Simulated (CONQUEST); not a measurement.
**Run report: WS2, single-point calculation (part 2 of 2)**

The same run, continued: WS2 (12 atoms in the cell); Kohn-Sham DFT of a periodic cell, LDA, PseudoDojo NC LDA, spin-polarised (CONQUEST 1.3); 7×4×2 k-mesh, fermi-dirac of 0.2 eV, collinear spins. The structure derives from an entry of the Crystallography Open Database.

Geometry of the input (Å; fractional positions):
```
3.1800  0.0000  0.0000
0.0000  5.5079  0.0000
0.0000  0.0000  12.5000
W  0.0000  0.3333  0.2500
W  0.5000  0.8333  0.2500
W  0.0000  0.6667  0.7500
W  0.5000  0.1667  0.7500
S  0.0000  0.3333  0.6250
S  0.5000  0.8333  0.6250
S  0.0000  0.6667  0.1250
S  0.5000  0.1667  0.1250
S  0.0000  0.3333  0.8750
S  0.5000  0.8333  0.8750
S  0.0000  0.6667  0.3750
S  0.5000  0.1667  0.3750
```

### The program's output, continued
```
          Number of electrons spin up      :        52.003714992734750
          Number of electrons spin down    :        51.996386810495700
          Spin polarisation (NeUP - NeDN)  :         0.007328182239050
    PulayMixSC: Pulay iteration    19 residual:              0.18813E-04
          Harris-Foulkes Energy            :      -392.283704145065371 Ha
          GroundState Energy (E-(1/2)TS)   :      -392.284454646332165 Ha
          Free Energy (E-TS)               :      -392.285205147598958 Ha
          DFT Total Energy                 :      -392.283702391233589 Ha
          Total number of electrons        :       104.000101279024619
          Number of electrons spin up      :        52.001901054357759
          Number of electrons spin down    :        51.998200224666853
          Spin polarisation (NeUP - NeDN)  :         0.003700829690906
    PulayMixSC: Pulay iteration    20 residual:              0.17936E-04
          Harris-Foulkes Energy            :      -392.283706061172666 Ha
          GroundState Energy (E-(1/2)TS)   :      -392.284455920401342 Ha
          Free Energy (E-TS)               :      -392.285205779629962 Ha
          DFT Total Energy                 :      -392.283707997842384 Ha
          Total number of electrons        :       104.000097259184543
          Number of electrons spin up      :        51.995754991880219
          Number of electrons spin down    :        52.004342267304324
          Spin polarisation (NeUP - NeDN)  :        -0.008587275424105
    PulayMixSC: Pulay iteration    21 residual:              0.14345E-04
          Harris-Foulkes Energy            :      -392.283707933364383 Ha
          GroundState Energy (E-(1/2)TS)   :      -392.284457344382304 Ha
          Free Energy (E-TS)               :      -392.285206755400282 Ha
          DFT Total Energy                 :      -392.283710474709267 Ha
          Total number of electrons        :       104.000096414826004
          Number of electrons spin up      :        52.000331112065027
          Number of electrons spin down    :        51.999765302760970
          Spin polarisation (NeUP - NeDN)  :         0.000565809304057
    PulayMixSC: Pulay iteration    22 residual:              0.11259E-04
          Harris-Foulkes Energy            :      -392.283709165010293 Ha
          GroundState Energy (E-(1/2)TS)   :      -392.284458504442512 Ha
          Free Energy (E-TS)               :      -392.285207843874673 Ha
          DFT Total Energy                 :      -392.283711186673372 Ha
          Total number of electrons        :       104.000099465681700
          Number of electrons spin up      :        51.999722700191462
          Number of electrons spin down    :        52.000376765490245
          Spin polarisation (NeUP - NeDN)  :        -0.000654065298782
    PulayMixSC: Pulay iteration    23 residual:              0.89089E-05
          Harris-Foulkes Energy            :      -392.283709171307805 Ha
          GroundState Energy (E-(1/2)TS)   :      -392.284458612249466 Ha
          Free Energy (E-TS)               :      -392.285208053191070 Ha
          DFT Total Energy                 :      -392.283710945808650 Ha
          Total number of electrons        :       104.000099948470705
          Number of electrons spin up      :        51.999516535114523
          Number of electrons spin down    :        52.000583413356189
          Spin polarisation (NeUP - NeDN)  :        -0.001066878241666
    PulayMixSC: Pulay iteration    24 residual:              0.82229E-05
          Harris-Foulkes Energy            :      -392.283709395128653 Ha
          GroundState Energy (E-(1/2)TS)   :      -392.284458829675543 Ha
          Free Energy (E-TS)               :      -392.285208264222490 Ha
          DFT Total Energy                 :      -392.283710979470811 Ha
          Total number of electrons        :       104.000099610729691
          Number of electrons spin up      :        51.999097153566083
          Number of electrons spin down    :        52.001002457163608
          Spin polarisation (NeUP - NeDN)  :        -0.001905303597525
    PulayMixSC: Pulay iteration    25 residual:              0.76619E-05
          Harris-Foulkes Energy            :      -392.283710357595908 Ha
          GroundState Energy (E-(1/2)TS)   :      -392.284459512587489 Ha
          Free Energy (E-TS)               :      -392.285208667579070 Ha
          DFT Total Energy                 :      -392.283711448642578 Ha
          Total number of electrons        :       104.000098562261570
          Number of electrons spin up      :        51.998613875847603
          Number of electrons spin down    :        52.001484686413960
          Spin polarisation (NeUP - NeDN)  :        -0.002870810566357
    PulayMixSC: Pulay iteration    26 residual:              0.64506E-05
          Harris-Foulkes Energy            :      -392.283710769160962 Ha
          GroundState Energy (E-(1/2)TS)   :      -392.284459976042399 Ha
          Free Energy (E-TS)               :      -392.285209182923893 Ha
          DFT Total Energy                 :      -392.283711500158745 Ha
          Total number of electrons        :       104.000098168595486
          Number of electrons spin up      :        52.001165457020463
          Number of electrons spin down    :        51.998932711575016
          Spin polarisation (NeUP - NeDN)  :         0.002232745445447
    PulayMixSC: Pulay iteration    27 residual:              0.54976E-05
          Harris-Foulkes Energy            :      -392.283710628612539 Ha
          GroundState Energy (E-(1/2)TS)   :      -392.284459982856902 Ha
          Free Energy (E-TS)               :      -392.285209337101264 Ha
          DFT Total Energy                 :      -392.283711134940461 Ha
          Total number of electrons        :       104.000099520057290
          Number of electrons spin up      :        52.000532794317621
          Number of electrons spin down    :        51.999566725739676
          Spin polarisation (NeUP - NeDN)  :         0.000966068577945
    PulayMixSC: Pulay iteration    28 residual:              0.46433E-05
          Harris-Foulkes Energy            :      -392.283711239356990 Ha
          GroundState Energy (E-(1/2)TS)   :      -392.284460514039779 Ha
          Free Energy (E-TS)               :      -392.285209788722568 Ha
          DFT Total Energy                 :      -392.283711496309706 Ha
          Total number of electrons        :       104.000098638295867
          Number of electrons spin up      :        51.998971184393206
          Number of electrons spin down    :        52.001127453902662
          Spin polarisation (NeUP - NeDN)  :        -0.002156269509456
    PulayMixSC: Pulay iteration    29 residual:              0.37927E-05
          Harris-Foulkes Energy            :      -392.283711179263946 Ha
          GroundState Energy (E-(1/2)TS)   :      -392.284460388108528 Ha
          Free Energy (E-TS)               :      -392.285209596953109 Ha
          DFT Total Energy                 :      -392.283711281650540 Ha
          Total number of electrons        :       104.000098751555299
          Number of electrons spin up      :        51.999181374380207
          Number of electrons spin down    :        52.000917377175085
          Spin polarisation (NeUP - NeDN)  :        -0.001736002794878
    PulayMixSC: Pulay iteration    30 residual:              0.33811E-05
          Harris-Foulkes Energy            :      -392.283711534323402 Ha
          GroundState Energy (E-(1/2)TS)   :      -392.284460703316540 Ha
          Free Energy (E-TS)               :      -392.285209872309679 Ha
          DFT Total Energy                 :      -392.283711522305509 Ha
          Total number of electrons        :       104.000097564800939
          Number of electrons spin up      :        52.001139230392369
          Number of electrons spin down    :        51.998958334408563
          Spin polarisation (NeUP - NeDN)  :         0.002180895983805
    PulayMixSC: Pulay iteration    31 residual:              0.22530E-05
          Harris-Foulkes Energy            :      -392.283711523748480 Ha
          GroundState Energy (E-(1/2)TS)   :      -392.284460756454678 Ha
          Free Energy (E-TS)               :      -392.285209989160876 Ha
          DFT Total Energy                 :      -392.283711526688194 Ha
          Total number of electrons        :       104.000098530136128
          Number of electrons spin up      :        52.000121156129531
          Number of electrons spin down    :        51.999977374006598
          Spin polarisation (NeUP - NeDN)  :         0.000143782122933
    PulayMixSC: Pulay iteration    32 residual:              0.13837E-05
          Harris-Foulkes Energy            :      -392.283711519572478 Ha
          GroundState Energy (E-(1/2)TS)   :      -392.284460808693495 Ha
          Free Energy (E-TS)               :      -392.285210097814513 Ha
          DFT Total Energy                 :      -392.283711533926692 Ha
          Total number of electrons        :       104.000099417876754
          Number of electrons spin up      :        52.000041731232443
          Number of electrons spin down    :        52.000057686644311
          Spin polarisation (NeUP - NeDN)  :        -0.000015955411868
    PulayMixSC: Pulay iteration    33 residual:              0.11433E-05
          Harris-Foulkes Energy            :      -392.283711276290205 Ha
          GroundState Energy (E-(1/2)TS)   :      -392.284460566403084 Ha
          Free Energy (E-TS)               :      -392.285209856515905 Ha
          DFT Total Energy                 :      -392.283711291115878 Ha
          Total number of electrons        :       104.000099790272898
          Number of electrons spin up      :        52.000015249562942
          Number of electrons spin down    :        52.000084540709956
          Spin polarisation (NeUP - NeDN)  :        -0.000069291147014
    PulayMixSC: Pulay iteration    34 residual:              0.10535E-05
          Harris-Foulkes Energy            :      -392.283711244232450 Ha
          GroundState Energy (E-(1/2)TS)   :      -392.284460529926719 Ha
          Free Energy (E-TS)               :      -392.285209815620988 Ha
          DFT Total Energy                 :      -392.283711257876575 Ha
          Total number of electrons        :       104.000098752464112
          Number of electrons spin up      :        51.999976862932641
          Number of electrons spin down    :        52.000121889531471
          Spin polarisation (NeUP - NeDN)  :        -0.000145026598830
    PulayMixSC: Pulay iteration    35 residual:              0.92350E-06
    PulayMixSC: Reached SCF tolerance of  0.92350E-06 after     35 iterations
      | Number of electrons (u/d)=        51.999977       52.000122
      |* band energy as 2Tr[K.H] =       -93.367761959040152 Ha
      |  screened ion-ion energy =      -278.781051268132217 Ha
      |  Ha correction           =         0.986511057070597 Ha
      |  XC correction           =       -21.121407367151782 Ha
      | GS Energy as E-(1/2)TS   =      -392.284460529926719 Ha
      | Free Energy as E-TS      =      -392.285209815620988 Ha
      |* Harris-Foulkes energy   =      -392.283711244232450 Ha
      |* DFT total energy        =      -392.283711257876575 Ha
      |  estimated accuracy      =         0.000000013644126 Ha

    force: Forces on atoms (Ha/a0)
    force:  Atom   X              Y              Z
    force:     1  -0.0000000002   0.0000660118  -0.0000000000
    force:     2  -0.0000000002   0.0000660096  -0.0000000000
    force:     3  -0.0000000003  -0.0000660217  -0.0000000000
    force:     4  -0.0000000004  -0.0000659988  -0.0000000000
    force:     5   0.0000000000  -0.0001033811  -0.0168401685
    force:     6   0.0000000000  -0.0001033049  -0.0168401964
    force:     7  -0.0000000001   0.0001033366  -0.0168401897
    force:     8  -0.0000000001   0.0001033516  -0.0168401820
    force:     9   0.0000000000  -0.0001033811   0.0168401685
    force:    10   0.0000000000  -0.0001033049   0.0168401964
    force:    11  -0.0000000001   0.0001033366   0.0168401897
    force:    12  -0.0000000001   0.0001033516   0.0168401821

    force: Maximum force :        0.01684020(Ha/a0) on atom        10 in z direction
    force: Force Residual:        0.01375026 Ha/a0
    force: Total stress:         -5.34252105    -0.00000002     0.00000000 GPa
                            -0.00000011    -5.40157456     0.00000000
                             0.00000000     0.00000000    -5.75709961
    force: Average pressure:      5.50039841 GPa

    force: Finished force
    get_E_and_F: Change in energy during last step of electronic optimisation:  0.32058E-07

    BIBLIOGRAPHY: Please consider citing the following references in the conquest.bib file

    CONQUEST:         Bowler2002pt, Miyazaki2004, Nakata2020
    Basis:            Bowler2019
    DM:               Bowler:2006xr
    Pseudopotentials: Hamann2013, Bowler2019
    XC references from LibXC:
      P. A. M. Dirac.,  Math. Proc. Cambridge Philos. Soc. 26, 376 (1930)
```

### File coords.dat
```
    6.0093290763     0.0000000000     0.0000000000
    0.0000000000    10.4084632794     0.0000000000
    0.0000000000     0.0000000000    23.6215765578
12
  0.0000000000   3.4694877563   5.9053941395 1 T T T
  3.0046645382   8.6737193961   5.9053941395 2 T T T
  0.0000000000   6.9389755231  17.7161824184 3 T T T
  3.0046645382   1.7347438834  17.7161824184 4 T T T
  0.0000000000   3.4694877563  14.7634853486 5 T T T
  3.0046645382   8.6737193961  14.7634853486 5 T T T
  0.0000000000   6.9389755231   2.9526970697 5 T T T
  3.0046645382   1.7347438834   2.9526970697 5 T T T
  0.0000000000   3.4694877563  20.6688794881 5 T T T
  3.0046645382   8.6737193961  20.6688794881 5 T T T
  0.0000000000   6.9389755231   8.8580912092 5 T T T
  3.0046645382   1.7347438834   8.8580912092 5 T T T
```

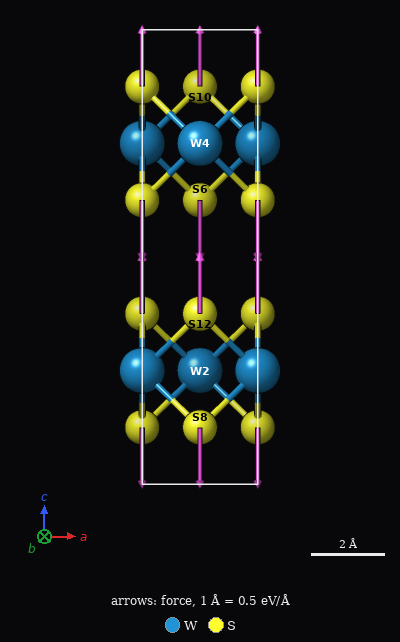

**Figure 1.** Forces on the atoms as pink arrows (ball-and-stick view of the cell of the calculation, along the b axis; atoms are numbered from 1 in the order of the input); the smallest are left out. The largest act on all 8 S atoms (0.87 eV/Å). The geometry is not a stationary point of this energy.

### Results in brief

```tsv
quantity	value
outcome	converged
space group (tolerance 0.01 Å)	P6₃/mmc (194)
electrons treated	104
free energy	−10674.6244 eV
Fermi energy	−5.128 eV
gap on the k-point mesh	1.14 eV
net moment of the cell	0.00 μB
pressure	5.50 GPa
largest force (length of the vector)	0.866 eV/Å
hardware	1 thread of Intel Xeon (Sapphire Rapids), 16 GiB of memory available, shared host
```

### Remarks

Settings noted for this run: General.NeutralAtomProjector set to T. Points of doubt noted for this run: small atomic basis. Spin–orbit coupling is left out, which matters for W. The cell is under a pressure of 5.5 GPa at this level, so it is not at its volume of zero pressure.
